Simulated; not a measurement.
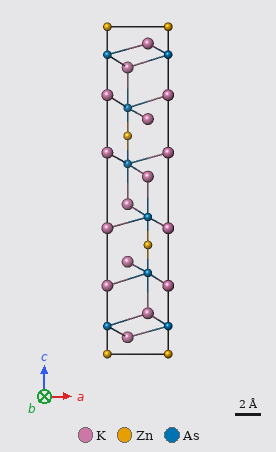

This is the input geometry for a relaxation of crystalline K4ZnAs2 (set up in R-3m). A ball-and-stick model of the conventional cell (3 times the calculation's cell), seen along the b axis. Lengths and directions refer to the drawn axes.

Theory: DFT PBE, scalar-relativistic, plane waves, PAW.

The input:
```yaml
crystal:
  lattice:
    - [2.87415195, 1.65939236, 8.92766285]
    - [-2.87415195, 1.65939236, 8.92766285]
    - [0.0, -3.31878471, 8.92766285]
  atoms:
    - { symbol: K, position: [0.3845852, 0.3845852, 0.3845852] }
    - { symbol: K, position: [0.20879029, 0.20879029, 0.20879029] }
    - { symbol: K, position: [0.7912097, 0.7912097, 0.7912097] }
    - { symbol: K, position: [0.6154148, 0.6154148, 0.6154148] }
    - { symbol: Zn, position: [0.0, 0.0, 0.0] }
    - { symbol: As, position: [0.08545257, 0.08545257, 0.08545257] }
    - { symbol: As, position: [0.91454744, 0.91454744, 0.91454744] }
basis:
  ecutwfc: 420
kpoints:
  mp_grid: { grid: [6, 6, 6] }
hamiltonian:
  xc: pbe
scf:
  occupations: { method: gaussian, width: 0.02 }
output:
  forces: true
  stress: true
  eigenvalues: true
relax:
  adjacent_minimum: "off"
  f_tol: 0.01
  max_steps: 80
  cell: { stress_tol: 0.05 }
```

Launched with:
```bash
dft run input.yaml --threads 1 --pin off --max-ram 2560MiB --backend cpu --events-out ev --progress --plain --runs-dir out
```

> What does the optimiser find from here?

Over 3 accepted moves (4 points after the start) the energy falls by 2.2 meV per atom. The largest force component goes from 0.25 to 0.0041 eV/Å. Pressure: 0.60 GPa at the start and 0.00 GPa at the end. At 1 point the geometry stayed and the basis and grid were re-selected for the new cell (energy shift of 0.1 meV per atom at most each time). The atoms keep their places relative to the cell (all moves are under 0.005 Å). Cell: a = b 5.748 → 5.788 Å (+0.7 %), c 26.783 → 27.138 Å (+1.3 %). Volume +2.7 %. Near-neighbour distances that change, for instance: K2–As6 3.303 → 3.343 Å, Zn5–As6 2.289 → 2.320 Å, K2–As7 3.480 → 3.507 Å, K1–As6 3.443 → 3.469 Å. The space group stays R-3m (No. 166). The run took 110 s on 1 thread of Arm Neoverse V2, with other jobs on the host, peak memory 0.66 GiB.

The end point in the same view:

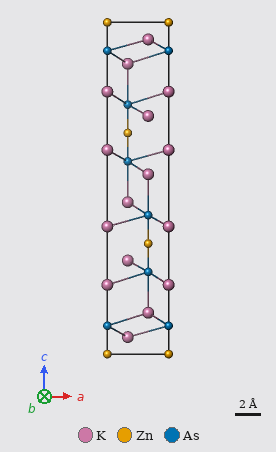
